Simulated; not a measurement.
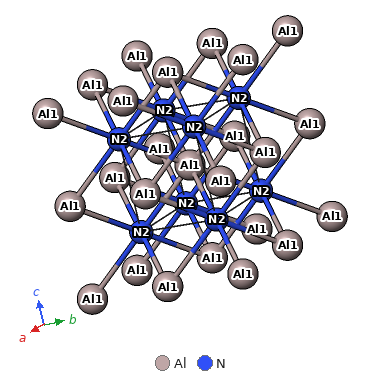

The system is AlN (Fm-3m, No. 225; 2 atoms in the cell); the picture shows the reference structure. The energy is mapped over volume and the cell's shape. Coordinates scanned: (1) volume per atom; (2) length along [111] over the lengths across it, relative to the cubic cell. Nothing is relaxed (symmetry fixes all fractional coordinates). The scan uses a 9 × 9 grid. Points are written as (first, second). Energies: meV/atom, counted from the lowest grid point. The calculation used an electronic-structure code, DFT PBE, scalar-relativistic, plane waves, PAW. Settings: cutoff 520 eV, k-mesh 10×10×10, gaussian smearing 0.05 eV, no spin polarisation.

Its coordinates:

```yaml
crystal:
  lattice:
    - [0.00000, 2.03491, 2.03491]
    - [2.03491, 0.00000, 2.03491]
    - [2.03491, 2.03491, 0.00000]
  atoms:
    - { symbol: Al, position: [0.50000, 0.50000, 0.50000] }
    - { symbol: N, position: [0.00000, 0.00000, 0.00000] }
```

Range: volume per atom from 7.078 to 9.774 Å³; length along [111] over the lengths across it, relative to the cubic cell from 0.886 to 1.128.

What will the energy surface look like?

Answer. The lowest grid point is at (8.426 Å³, 1.000). It is the only kind of minimum in the scanned range. The highest grid point, (7.078 Å³, 1.128), lies 405 meV/atom above the lowest. Round the minimum the two coordinates are nearly uncoupled. The gap on the k-mesh is 4.4 eV at the lowest point and runs from 1.8 to 5.2 eV over the map.

| second ↓, first → | 7.078 | 7.415 | 7.752 | 8.089 | 8.426 | 8.763 | 9.100 | 9.437 | 9.774 |
| --- | --- | --- | --- | --- | --- | --- | --- | --- | --- |
| 1.128 | 405 | 295 | 223 | 183 | 169 | 176 | 200 | 239 | 289 |
| 1.095 | 325 | 215 | 145 | 106 | 93 | 102 | 127 | 167 | 219 |
| 1.062 | 268 | 160 | 90 | 53 | 41 | 50 | 76 | 117 | 169 |
| 1.031 | 236 | 128 | 59 | 21 | 10 | 20 | 47 | 88 | 141 |
| 1.000 | 225 | 118 | 49 | 11 | 0 | 10 | 37 | 79 | 132 |
| 0.970 | 235 | 128 | 58 | 21 | 10 | 19 | 46 | 88 | 141 |
| 0.942 | 265 | 156 | 87 | 49 | 37 | 46 | 73 | 114 | 166 |
| 0.913 | 312 | 203 | 133 | 94 | 82 | 90 | 116 | 156 | 208 |
| 0.886 | 375 | 265 | 194 | 155 | 141 | 149 | 174 | 213 | 264 |

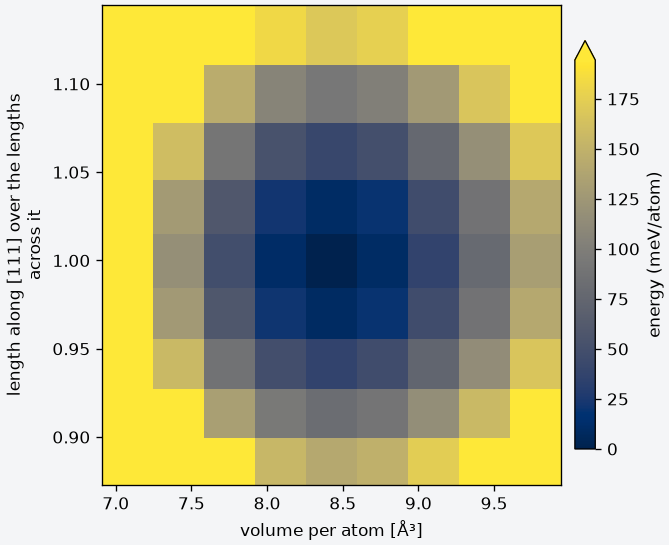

Drawn: one coloured cell a grid point, one colour for all values above the top of the scale.

The whole map (81 points run) took 3.8 min on 1 thread of Arm Neoverse N1 (shared host).

PAW datasets: the set soft_1.
